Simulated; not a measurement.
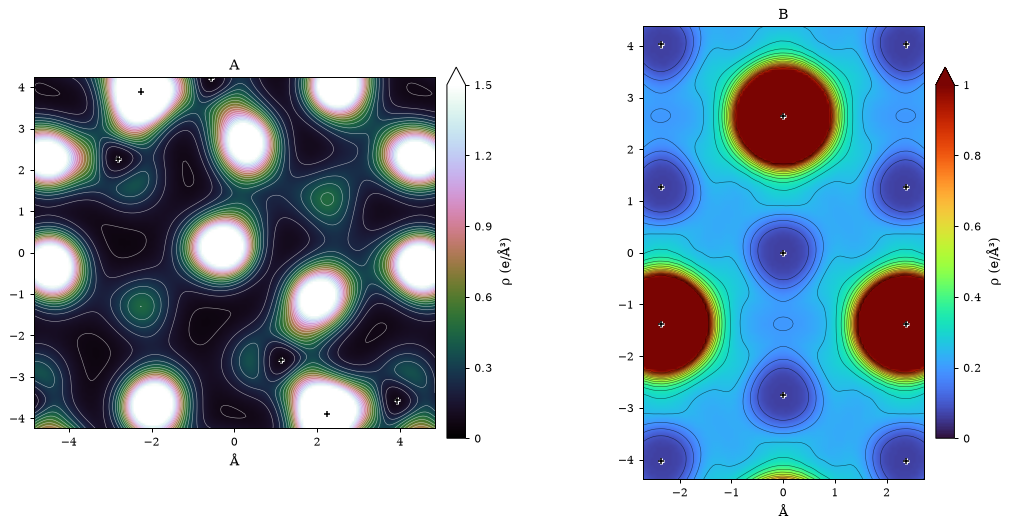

The valence pseudo-density of 2 systems, each on a plane through atoms (crosses mark nuclei in the plane).

All numbers below come from an electronic-structure code, DFT PBE, scalar-relativistic, plane waves, PAW.

System 1: Al$_{2}$Ru, the (001) plane of the conventional cell. Space group Fddd; a cell that goes back to a database of computed crystals (as listed there, or changed since), not necessarily the ambient phase; computed without spin polarisation.

```
Al Ru
1.0
     4.73813    0.00000    0.00000
     0.00000    8.05263    0.00000
     0.00000    0.00000    8.83541
Al Ru
16 8
Direct
  0.25000 0.07901 0.25000
  0.75000 0.57901 0.25000
  0.75000 0.07901 0.75000
  0.25000 0.57901 0.75000
  0.25000 0.42099 0.25000
  0.75000 0.92099 0.25000
  0.75000 0.42099 0.75000
  0.25000 0.92099 0.75000
  0.00000 0.17099 0.00000
  0.50000 0.67099 0.00000
  0.50000 0.17099 0.50000
  0.00000 0.67099 0.50000
  0.50000 0.32901 0.00000
  0.00000 0.82901 0.00000
  0.00000 0.32901 0.50000
  0.50000 0.82901 0.50000
  0.75000 0.25000 0.25000
  0.25000 0.75000 0.25000
  0.25000 0.25000 0.75000
  0.75000 0.75000 0.75000
  0.50000 0.00000 0.00000
  0.00000 0.50000 0.00000
  0.00000 0.00000 0.50000
  0.50000 0.50000 0.50000
```

System 2: Si$_{3}$N$_{4}$, the (111) plane of the conventional cell. Space group I-43d; changed on purpose from its base cell (volume × 0.94, shape and atoms relaxed); computed pressure about 17 GPa in this cell.

```yaml
crystal:
  lattice:
    - [6.35791, 0.00000, 0.00000]
    - [0.00000, 6.35791, 0.00000]
    - [0.00000, 0.00000, 6.35791]
  atoms:
    - { symbol: Si, position: [0.87500, 0.00000, 0.25000] }
    - { symbol: Si, position: [0.37500, 0.50000, 0.75000] }
    - { symbol: Si, position: [0.25000, 0.87500, 0.00000] }
    - { symbol: Si, position: [0.75000, 0.37500, 0.50000] }
    - { symbol: Si, position: [0.12500, 0.50000, 0.25000] }
    - { symbol: Si, position: [0.62500, 0.00000, 0.75000] }
    - { symbol: Si, position: [0.25000, 0.12500, 0.50000] }
    - { symbol: Si, position: [0.75000, 0.62500, 0.00000] }
    - { symbol: Si, position: [0.00000, 0.25000, 0.87500] }
    - { symbol: Si, position: [0.50000, 0.75000, 0.37500] }
    - { symbol: Si, position: [0.50000, 0.25000, 0.12500] }
    - { symbol: Si, position: [0.00000, 0.75000, 0.62500] }
    - { symbol: N, position: [0.27846, 0.27846, 0.27846] }
    - { symbol: N, position: [0.77846, 0.77846, 0.77846] }
    - { symbol: N, position: [0.02846, 0.97154, 0.47154] }
    - { symbol: N, position: [0.52846, 0.47154, 0.97154] }
    - { symbol: N, position: [0.72154, 0.22154, 0.27846] }
    - { symbol: N, position: [0.22154, 0.72154, 0.77846] }
    - { symbol: N, position: [0.47154, 0.02846, 0.97154] }
    - { symbol: N, position: [0.97154, 0.52846, 0.47154] }
    - { symbol: N, position: [0.27846, 0.72154, 0.22154] }
    - { symbol: N, position: [0.77846, 0.22154, 0.72154] }
    - { symbol: N, position: [0.02846, 0.02846, 0.02846] }
    - { symbol: N, position: [0.52846, 0.52846, 0.52846] }
    - { symbol: N, position: [0.22154, 0.27846, 0.72154] }
    - { symbol: N, position: [0.72154, 0.77846, 0.22154] }
    - { symbol: N, position: [0.97154, 0.47154, 0.02846] }
    - { symbol: N, position: [0.47154, 0.97154, 0.52846] }
```

> Which map belongs to which system?

Panel A is system 2, Si$_{3}$N$_{4}$: the plane holds Si and N. Si–N (1.72 Å): ρ at the midpoint is about 1.1 e/Å³. Panel B is system 1, Al$_{2}$Ru: the plane holds Al and Ru. Al–Ru (2.65 Å): ρ is about 0.33 e/Å³ halfway.

Wall time of the runs: PBE relaxation (14 atoms), 12 s on 4 threads of Intel Xeon at 2.7 GHz; PBE single point (6 atoms), 5.8 min on one thread of AMD EPYC 7571. Launch command of the longer: `dft run input.yaml --threads 1 --pin off --max-ram 2560MiB --backend cpu --events-out ev --progress --plain --runs-dir out`. The times give a sense of scale, and aren't a controlled comparison. The hosts were shared with other jobs. The program was a development build.
